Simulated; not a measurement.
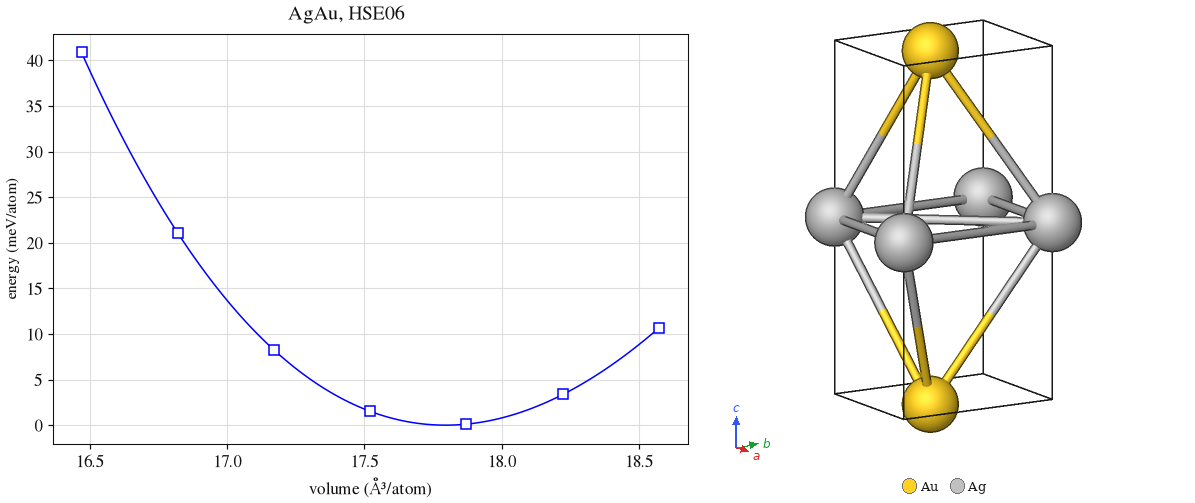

Plotted: energy against volume for AgAu, space group P-6m2 (No. 187). The conventional cell is drawn beside the plot.

The given structure:
```xyz
2
Lattice="2.9352 0.0000 0.0000 -1.4676 2.5419 0.0000 0.0000 0.0000 4.6969" Properties=species:S:1:pos:R:3 pbc="T T T"
Au    1.4676    0.8473    0.0000
Ag    0.0000    0.0000    2.3485
```

Computed with an electronic-structure code: plane-wave DFT, no spin polarisation; energies at scaled volumes of the given cell, shape and fractions fixed, counted from the fit's minimum, third-order Birch-Murnaghan fit. Level: HSE06.

- k mesh: 6×6×4
- occupations: Fermi–Dirac
- smearing width: 0.05 eV
- potentials: built-in PAW
- wave cutoff: 420 eV
- density cutoff: 1680 eV

This calculation gives: equilibrium volume 17.80 Å³/atom and bulk modulus 111 GPa.

Now Au is replaced by Rh on all its sites, which gives AgRh in the same structure. What happens?

The equilibrium volume falls from 17.80 to 15.39 Å³/atom (−14 %) and the bulk modulus rises from 111 to 170 GPa (+53 %).

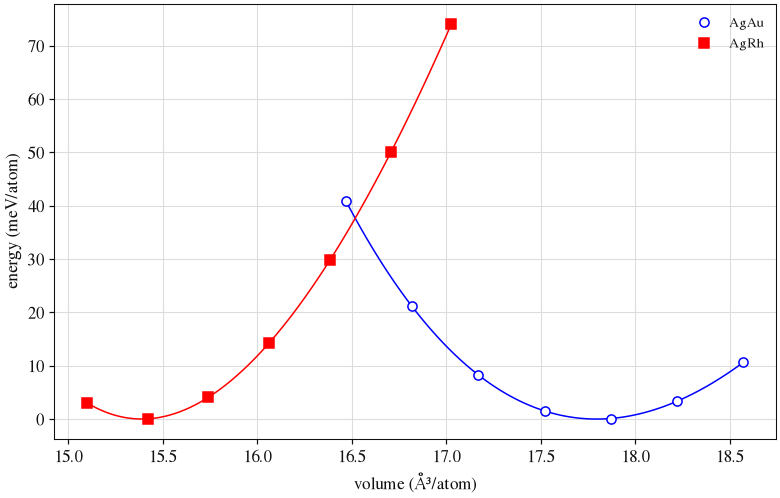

The two results together.

For AgAu, limits of the calculation: coarse k mesh; spin-orbit coupling left out, heavy elements; the atomic fractions, and in a volume scan the shape, are frozen while scaling, which makes layered, chain and framework solids too stiff.

For AgRh, limits of the calculation: coarse k mesh; the atomic fractions, and in a volume scan the shape, are frozen while scaling, which makes layered, chain and framework solids too stiff.

V0 and the bulk modulus come from third-order Birch–Murnaghan fits.

Cost: of two timed runs behind this (HSE06 equation of state; inputs of 2 atoms), the shorter needed 80 s of wall time and the longer 88 s, on 2 threads of AMD EPYC 7R13 (Zen 3). The hosts were shared with other jobs. The program was a development build.
